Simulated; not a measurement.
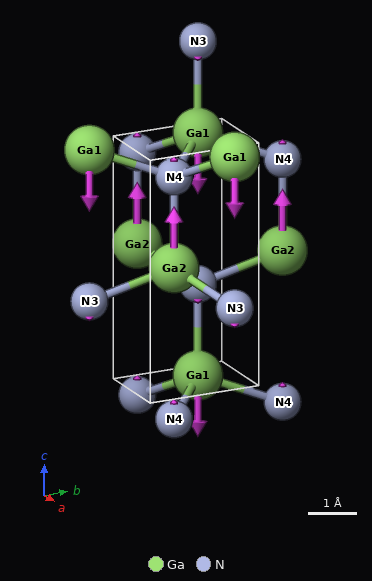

One vibrational mode of crystalline GaN at the zone centre. Displacements are drawn as pink arrows; their common scale and sign are arbitrary. A ball-and-stick model of the cell of the calculation, seen slightly off an axis.

All numbers below come from DFT PBEsol, scalar-relativistic, plane waves, PAW. (plane-wave cutoff 420 eV; k-point mesh 12 × 12 × 6; occupations fixed; no spin polarisation)

Frequencies are those without the non-analytic (LO–TO) term.

What mode is this, and where does it lie in the spectrum?

Answer. This is the B₁ mode at 327 cm⁻¹, optical level 2 of 6, counted from below, silent by symmetry (neither infrared- nor Raman-active). All motion is along c; atoms of one kind move against one another, with no net shift of any sublattice; it stretches the shortest Ga–N bonds (1.95 Å).

The PBEsol phonon run behind this needed 5.4 min (wall time) on one thread of Intel Xeon Platinum 8259CL (Skylake/Cascade Lake), with a peak memory of 1.8 GiB. The host was shared, and the program was a development build.
